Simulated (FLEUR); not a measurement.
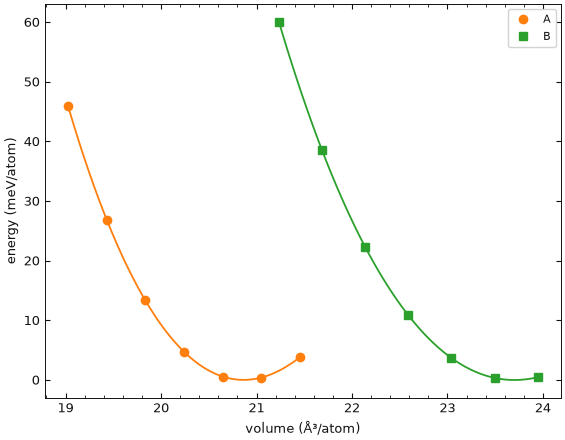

The figure compares two calculations of the energy against volume, each curve from its own zero. The first is for GaAs, space group F-43m (No. 216).

The cell holds 2 atoms.

Computed with FLEUR MaX-R8.1 (later development tree): all-electron LAPW DFT, no spin polarisation; energies at scaled volumes of the given cell, shape and fractions fixed, counted from the fit's minimum, third-order Birch-Murnaghan fit. Level: PBE.

- k mesh: 8×8×8
- occupations: Fermi–Dirac
- smearing width: 0.05 eV
- potentials: all electron
- program settings: basis FLAPW, kmax 4.71 1/bohr

In the second, As is replaced by P on all its sites, which gives GaP in the same structure.

> Which of A and B is the second calculation, and what did the change do?

A. The equilibrium volume falls from 23.70 to 20.86 Å³/atom (−12 %) and the bulk modulus rises from 61.0 to 76.8 GPa (+26 %).

V0 and the bulk modulus come from third-order Birch–Murnaghan fits.
